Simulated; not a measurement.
**LiGaO2: density, localisation and related maps**

```
Li Ga O
1.0
     2.89485    0.00000    0.00000
    -1.44743    2.50701    0.00000
     0.00000    0.00000   14.16728
Li Ga O
3 3 6
Direct
  0.00000 0.00000 0.00000
  0.66667 0.33333 0.33333
  0.33333 0.66667 0.66667
  0.33333 0.66667 0.16667
  0.00000 0.00000 0.50000
  0.66667 0.33333 0.83333
  0.00000 0.00000 0.23877
  0.66667 0.33333 0.57210
  0.33333 0.66667 0.90543
  0.66667 0.33333 0.09457
  0.33333 0.66667 0.42790
  0.00000 0.00000 0.76123
```

Space group R-3m; changed on purpose from its base cell (strained, and its atoms moved where the space group lets them); not relaxed (largest force 1.6 eV/Å); computed pressure about 16 GPa in this cell.

The calculation used DFT PBE, scalar-relativistic, plane waves, PAW.

Core electrons are frozen (PAW), and the valence fields are smoothed inside the atomic spheres.

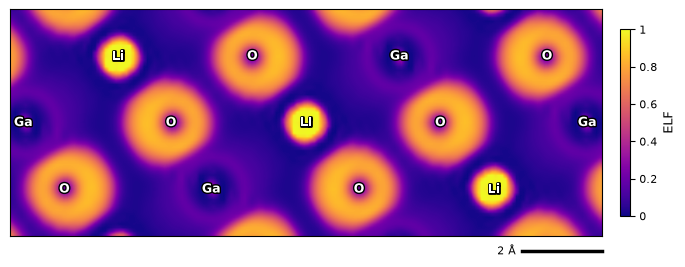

Figure 1. ELF on the (110) plane of the conventional cell.

**Read the bonding off the picture.**

The section cuts through Li, Ga and O sites. Ga–O (1.96 Å): the ELF peaks at about 0.80 in the valence shell of O, 0.6 Å from its nucleus, and is about 0.30 at the midpoint. Li–O (2.14 Å): the ELF peaks at about 0.85 in the valence shell of O, 0.6 Å from its nucleus, and falls to about 0 next to Li; an ionic contact with no shared pair. The features right at Li lie inside the PAW spheres, where the map follows smoothed inner orbitals and isn't to be read closely.

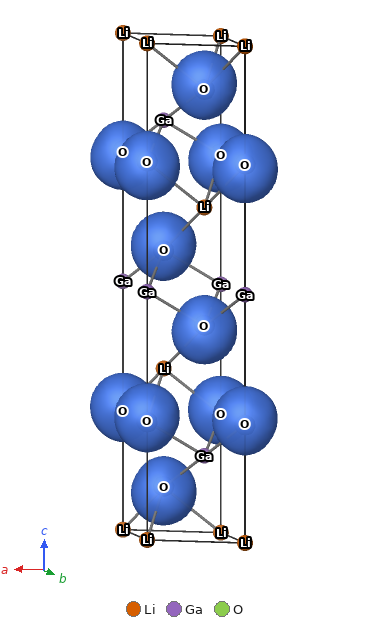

Figure 2. Isosurface of the ELF at 0.6 (blue), seen at an oblique angle. Core shells and regions of very low density are left out. Sticks mark near contacts.

**What do the ELF domains correspond to?**

At this value the surface marks out six regions wrapped around O (the valence shell of each), counted in one cell of 12 atoms. Regions shared between cells count once.

**Metal or insulator at this level of theory?**

It is gapped, with a Kohn–Sham gap of 4.5 eV at the computed k-points (the band edges may lie off the mesh, which would make the gap smaller).

The PBE single point behind this (4 atoms in its input) took 8.2 s of wall time on one thread (processor not recorded). Launch command: `dft run input.yaml --threads 1 --pin off --max-ram 1331MiB --backend cpu --events-out ev --progress --plain --runs-dir out`. The program was a development build.
